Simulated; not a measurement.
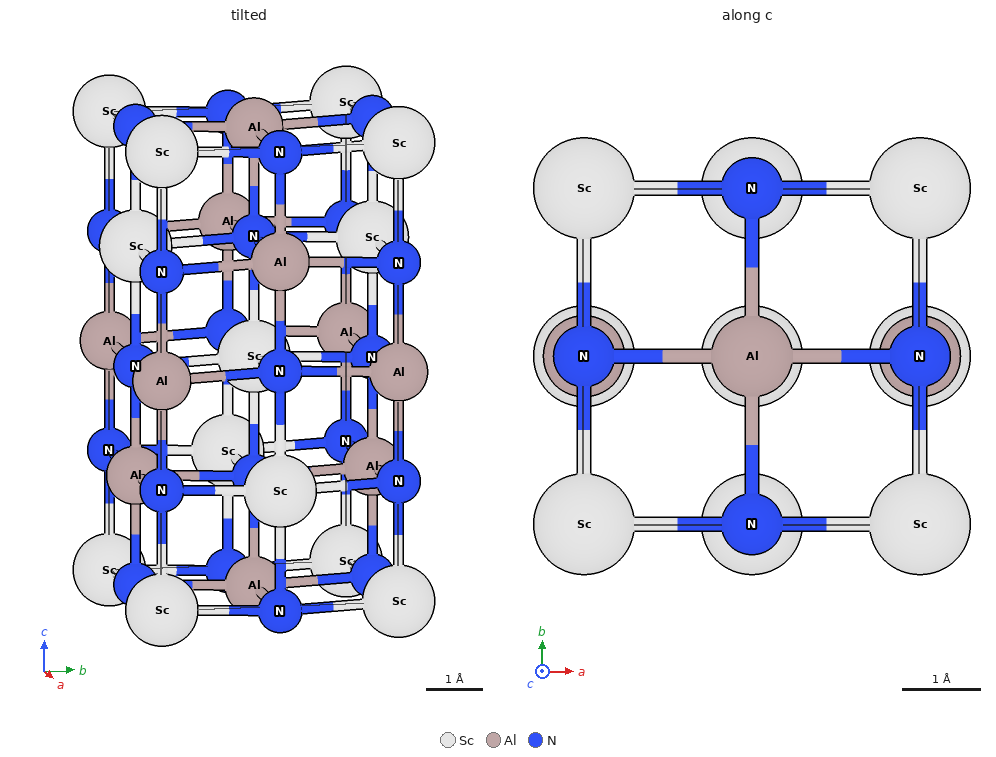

View slightly off an axis and along the c axis, drawn as a ball-and-stick model. The wireframe shows the conventional unit cell.

Size of the cell: a = 4.35 Å, b = 4.35 Å, c = 8.35 Å, α = 90.00°, β = 90.00°, γ = 90.00°.

Bonds shown: Al–N up to 2.50 Å, N–Sc up to 2.74 Å (cut-off distances).

> What is the chemical formula?

ScAlN2. The cell holds 4 Sc, 4 Al, 8 N, counting shared atoms by their share.

> To which atoms is each Sc bonded?

Each Sc has six N in an octahedral arrangement at about 2.2 Å.

> How do the bonded atoms link up through the crystal?

The bonds build a three-dimensional framework.

It goes back to a structure listed in the Materials Project. The picture shows the end point of a geometry optimisation with the program, DFT PBEsol, scalar-relativistic, plane waves, PAW.

Run time: the PBEsol cell relaxation behind this (8 atoms in its input) took 9.1 min of wall time on 2 threads of Intel Xeon at 2.5 GHz (Skylake/Cascade Lake), with a peak memory of 0.82 GiB. The host was shared, so the time is rough. The program was a development build.
